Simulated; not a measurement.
```
CELL_PARAMETERS angstrom
1.42883 -2.47480 0.00000
1.42883 2.47480 0.00000
0.00000 0.00000 5.23546
ATOMIC_POSITIONS crystal
Ge 0.49996 0.50004 0.25000
Ge 0.50004 0.49996 0.75000
```

Space group P6/mmm (the run itself found Cmcm); a cell that goes back to a database of computed crystals (as listed there, or changed since), not necessarily the ambient phase.

Level of theory: Kohn-Sham DFT of a periodic cell, PBE with D3(BJ), built-in PAW.

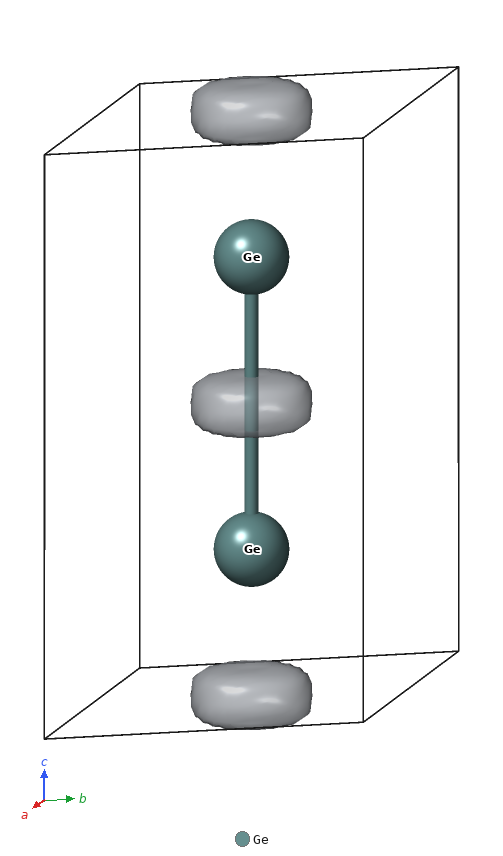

Ge. Isosurface of the ELF at 0.55 (grey), seen slightly off an axis. Core shells and regions of very low density are left out. Sticks mark near contacts.

Core electrons are frozen (PAW), and the valence fields are smoothed inside the atomic spheres.

### Where are the electrons localised?

The surface consists of two regions between bonded Ge–Ge atoms, counted in one cell of 2 atoms. Any copies at cell faces, edges or corners count once. Profiles from the grid: Ge–Ge (2.62 Å): the ELF peaks at about 0.70 between the atoms. Ge–Ge (2.86 Å): the ELF is about 0.45 at the midpoint.

### Does the calculation give a band gap?

It is gapless in this calculation (a metal or semimetal).

Cost: a run of the PBE+D3(BJ) cell relaxation behind this (2 atoms in its input) took 50 s of wall time on 2 threads of Arm Neoverse V2, with a peak memory of 0.36 GiB. Launch command: `dft run input.yaml --threads 2 --pin off --max-ram 5632MiB --backend cpu --events-out ev --progress --plain --runs-dir out`. The host was shared, and the program was a development build.
